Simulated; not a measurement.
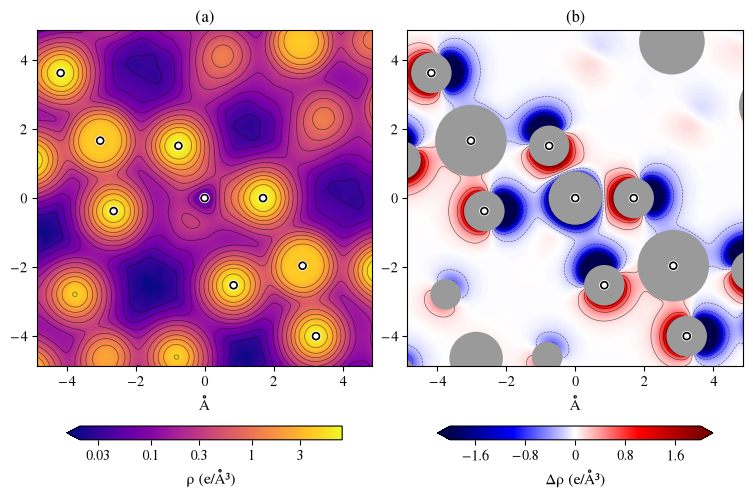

A point defect in ZrO2, in a 48-site supercell (relaxed): (a) valence pseudo-density and (b) its difference from the perfect crystal, on a plane through the defect site (centre) and two of its neighbours; periodic copies of the defect may show near the edges. Circles mark nuclei; grey discs cover the cores in (b).

Host space group Pnma; k mesh 2×2×1, Gaussian smearing of 0.05 eV; spin-polarised. The host cell comes from a database of computed structures, not from a measurement. Periodic copies of the defect are only 6.9 Å apart, so its states may overlap. The defect started at one place with small seeded moments; other sites and spin states weren't tried.

These are results of DFT PBE, scalar-relativistic, plane waves, PAW, not measurements.

Question: Which defect is it: interstitial Li, an oxygen vacancy or Si on a zirconium site?

Answer: Si on a zirconium site: the site holds an atom whose density differs from that of its host twins. Counted by group, the number of valence electrons is unchanged (the map also holds the semicore shells that the PAW files keep).

Run times: 3 timed runs behind this (inputs of 48 atoms) took 19 s to 4.5 min of wall time each, on 4 threads of Arm Neoverse V1. Launch command: `dft run input.yaml --threads 4 --pin off --max-ram 10240MiB --backend cpu --events-out ev --progress --plain --runs-dir out`. The machines were shared, and the program was a development build.
